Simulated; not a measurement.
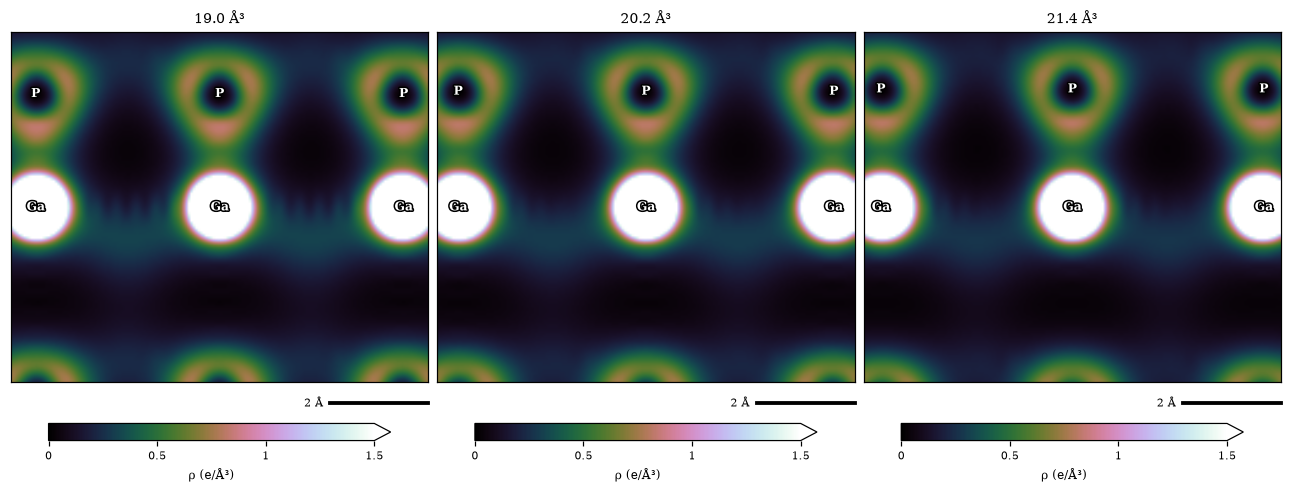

GaP. The valence pseudo-density of cells scaled evenly to different volumes (given per atom above each panel), on the (100) plane of each (indices in the axes of the cell below), at one length scale and on one colour scale.

A structure from a database of computed crystals, not necessarily the ambient phase.

Level of theory: Kohn-Sham DFT of a periodic cell, SVWN5, built-in PAW.

Core electrons are frozen (PAW), and the valence fields are smoothed inside the atomic spheres.

The largest cell:

```yaml
crystal:
  lattice:
    - [3.91707, 0.00000, 0.00000]
    - [-1.95853, 3.39228, 0.00000]
    - [0.00000, 0.00000, 6.45714]
  atoms:
    - { symbol: Ga, position: [0.33333, 0.66667, 0.00005] }
    - { symbol: Ga, position: [0.66667, 0.33333, 0.50005] }
    - { symbol: P, position: [0.33333, 0.66667, 0.37395] }
    - { symbol: P, position: [0.66667, 0.33333, 0.87395] }
```

| volume (Å³/atom) | Ga–P contact in the plane (Å) | ρ at its midpoint (e/Å³) | pressure (GPa) | gap on the mesh (eV) | 
| --- | --- | --- | --- | --- |
| 19.02 | 2.320 | 0.561 | 2.7 | 1.29 | 
| 20.24 | 2.368 | 0.517 | −2.8 | 1.20 | 
| 21.05 | 2.399 | ? | ? | ? | 
| 21.45 | 2.414 | 0.485 | −6.7 | 1.05 | 

Question: Estimate the missing row, and compare with the calculation.

Answer: Over the known rows ln ρ falls by 1.55 per Å of Ga–P distance (a least-squares line), which gives 0.495 e/Å³ at 2.399 Å; the calculation gives 0.497 e/Å³. For the pressure, a straight line in volume between the neighbouring rows gives −5.4 GPa; the calculation gives −5.6. For the gap on the mesh, a straight line in volume between the neighbouring rows gives 1.10 eV; the calculation gives 1.10.

Cost: 4 timed runs behind this (SVWN5 single point; inputs of 4 atoms) took 1 to 1.1 s of wall time each, on 2 threads of AMD EPYC 9B45 (Zen 5). Launch command: `dft run input.yaml --threads 2 --pin off --max-ram 5120MiB --backend cpu --events-out ev --progress --plain --runs-dir out`. The hosts were shared, and the program was a development build.
